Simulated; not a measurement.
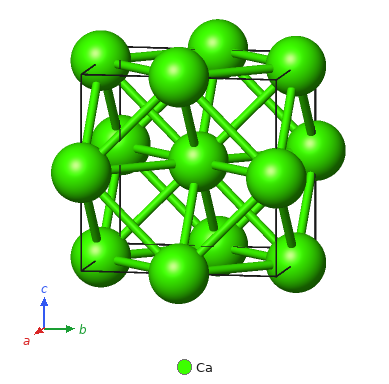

Ball-and-stick representation of a periodic structure, projected slightly off an axis. The wireframe shows the drawn cell (a repeat of the simulation cell).

Size of the cell: a = 4.453 Å, b = 4.453 Å, c = 4.445 Å, α = 90.00°, β = 90.00°, γ = 90.00°.

### Determine the atoms per cell.

4 (calcium), counting shared atoms by their share.

### Describe the connectivity.

The bonds build a three-dimensional framework.

### Which ideal structure underlies this cell?

Strictly the space group is I4/mmm (No. 139, within 0.01 Å). It is a distorted form of a face-centred cubic structure, space group Fm-3m (No. 225) within 0.25 Å: face-centred cubic (Cu type).

It goes back to a structure listed in the Materials Project. It was relaxed with DFT PBE, scalar-relativistic, plane waves, PAW under a constraint or pressure on the cell, so some stress remains.

At this level of theory the cell isn't at rest (compressed, at 30 GPa), so its distances can differ from those at equilibrium, the more so the softer the solid.

Time and hardware: the run behind this took 36 s of wall time on one thread (processor not recorded). Launch command: `dft run input.yaml --threads 1 --pin off --max-ram 1331MiB --backend cpu --events-out ev --progress --plain --runs-dir out`. The program was a development build.
